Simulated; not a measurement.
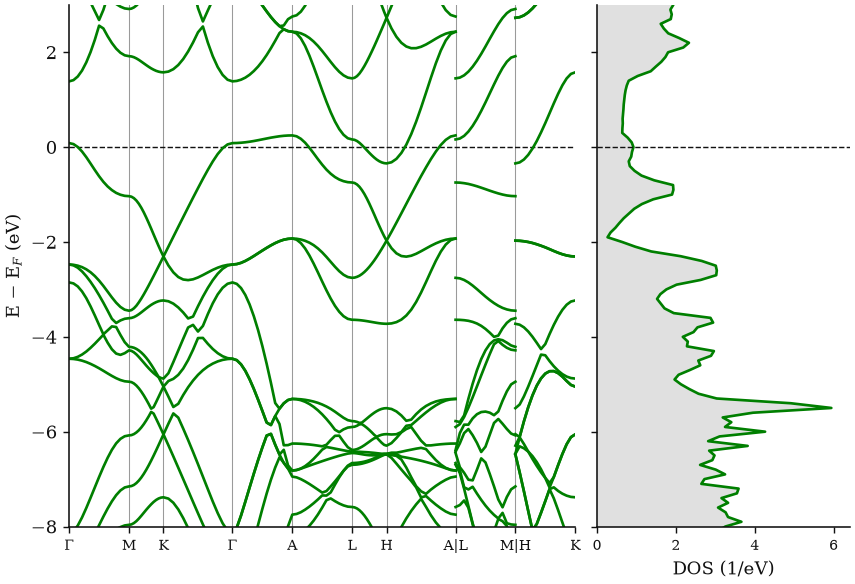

Band structure and density of states. Energies are counted from the Fermi level.

Which of these calculations gave it?
A. Li₃Sb, space group Fm-3m (No. 225), 4 atoms in the cell; LDA
B. C, space group P6/mmm, 10 atoms in the cell; LDA
C. ScAl₃, space group Pm-3m, 4 atoms in the cell; PBE
D. W, space group Im-3m (No. 229), 1 atom in the cell; r2SCAN

B. A metal: 2 bands cross the Fermi level along this path. The last band that the electron count would fill rises to 0.25 eV above the Fermi level at A, leaving holes there, and the next band dips to 0.34 eV below it at H, holding electrons: an overlap of 0.59 eV. At Γ the nearest levels lie 2.48 eV below and 0.09 eV above the Fermi level. A hexagonal (primitive) lattice: the path Γ–M–K–Γ–A–L–H–A|L–M|H–K runs through the special points of its Brillouin zone.

Level of theory: DFT LDA, scalar-relativistic, plane waves, PAW, no spin polarisation, 12×12×10 k mesh, 420 eV cutoff, Gaussian smearing of 0.1 eV.

Cost: 4 timed runs behind this needed 16 to 95 s of wall time each, on 1 to 2 threads of various Arm Neoverse and Intel Xeon processors. The hosts were shared, and the program was a development build.
